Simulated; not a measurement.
GeSe (slab)

Input

```
crystal:
  lattice:
    - [3.9627012222, 0.0, 0.0]
    - [0.0, 4.2337019792, 0.0]
    - [0.0, 0.0, 43.0027678874]
  atoms:
    - { symbol: Ge, position: [0.75, 0.5989682014, 0.4032179354] }
    - { symbol: Se, position: [0.25, 0.0174006836, 0.4011530611] }
    - { symbol: Se, position: [0.75, 0.5174006836, 0.4616303768] }
    - { symbol: Ge, position: [0.25, 0.0989682014, 0.4595655025] }
    - { symbol: Ge, position: [0.75, 0.9010317986, 0.5404344975] }
    - { symbol: Se, position: [0.25, 0.4825993164, 0.5383696232] }
    - { symbol: Se, position: [0.75, 0.9825993164, 0.5988469389] }
    - { symbol: Ge, position: [0.25, 0.4010317986, 0.5967820646] }
  periodic: [true, true, false]
basis:
  ecutwfc: 420
kpoints:
  mp_grid: { grid: [8, 6, 1] }
  band_path:
    path:
      - [0, 0, 0]
      - [0.5, 0, 0]
      - [0.5, 0.5, 0]
      - [0, 0.5, 0]
      - [0, 0, 0]
      - [0.5, 0.5, 0]
    npoints: 8
hamiltonian:
  xc: pbe
  dispersion: d3bj
scf:
  occupations: { method: gaussian, width: 0.02 }
output:
  forces: true
  stress: true
  eigenvalues: true
  write_density: true
  write_potential: true
  elf: true
  volumetric_format: npy
relax:
  adjacent_minimum: "off"
  f_tol: 0.01
  max_steps: 50
  constraints: [{ sites: [0, 4], fix: xy }]
```

Command:

```sh
dft run input.yaml --threads 4 --pin off --max-ram 10240MiB --backend cpu --events-out ev --progress --plain --runs-dir out
```

The fields are those of the run's last geometry, not of the input's.

The calculation used DFT PBE+D3(BJ), scalar-relativistic, plane waves, PAW.

Core electrons are frozen (PAW), and the valence fields are smoothed inside the atomic spheres.

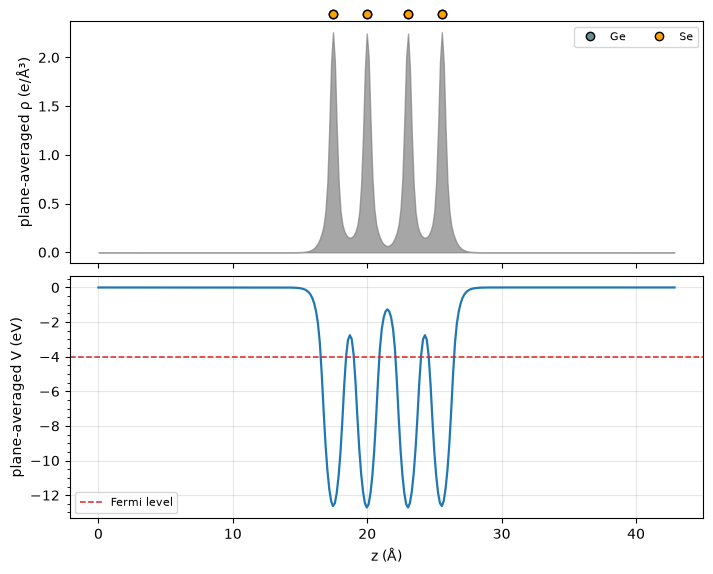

Figure 1. Plane average of the electrostatic potential (local pseudopotential plus Hartree) felt by an electron and of the valence charge density (pseudo) across the slab. Circles mark the heights of the atoms.

**How far above the Fermi level of the calculation is the vacuum level?**

4.0 eV. The slab has a gap, so where the Fermi level lies in it, or at its edge, is a convention, and this isn't a work function in the metallic sense.

**How thick is the slab, and how wide the vacuum?**

The outermost nuclei are 8.1 Å apart, in 4 atomic planes; the rest of the cell's height, 34.9 Å, is vacuum.

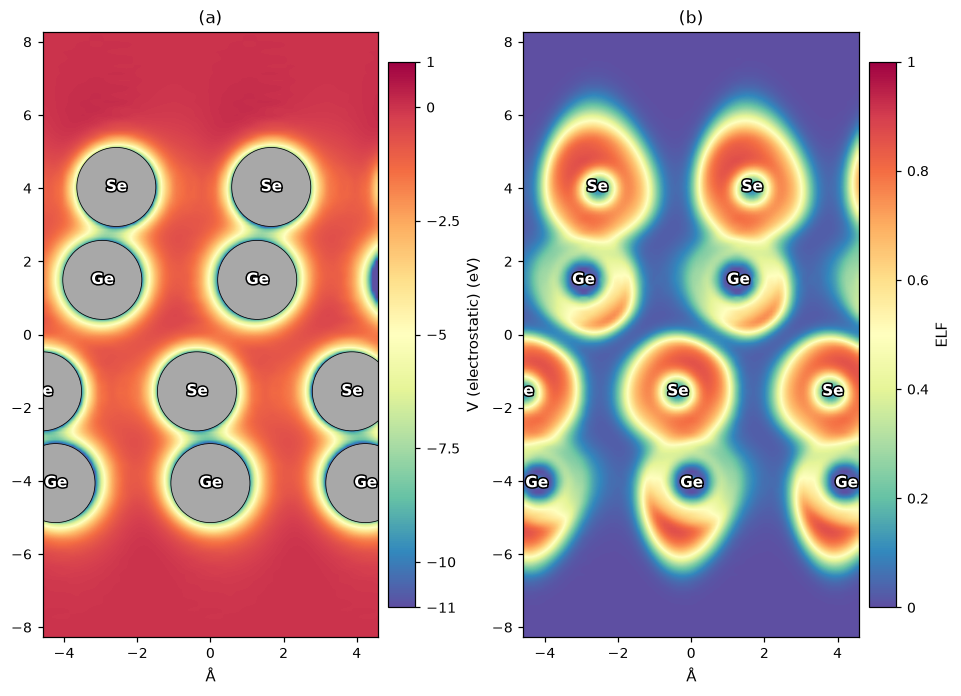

Figure 2. (a) electrostatic potential energy of an electron; (b) electron localisation function on the (100) plane of the calculation cell, a cut from vacuum to vacuum. Grey discs cover the atomic cores in the potential map.

**Interpret the plot.**

The section cuts through Ge and Se sites. Ge–Se (2.54 Å): the ELF is about 0.70 at the midpoint. The ELF also peaks beside Se, away from the bonds: lone-pair regions. Outside the cores the potential energy rises away from the atoms and is highest in the vacuum; its zero is arbitrary.

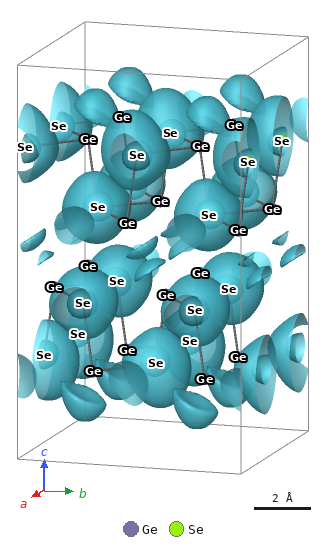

Figure 3. Isosurface of the ELF at 0.65 (cyan), seen slightly off an axis. Only the valence region is drawn (cores and ρ < 0.01 e/Å³ removed). Sticks mark near contacts.

**Where are the electrons localised?**

The ELF exceeds this value in four regions on Se in which the atom's valence shell and bonds are merged and four lobes on Ge, pointing away from the bonds (lone pairs), counted in one cell of 8 atoms. Counts are for one cell; the picture repeats the cell along the surface.


Ge–Se (2.53 Å): the ELF is about 0.70 at the midpoint. Ge–Se (2.64 Å): the ELF is about 0.65 at the midpoint.

Cost: the PBE+D3(BJ) relaxation behind this (8 atoms in its input) needed 1.7 min on 4 threads of Intel Xeon 6975P-C (Granite Rapids), with a peak memory of 2.5 GiB. The host was shared, and the program was a development build.
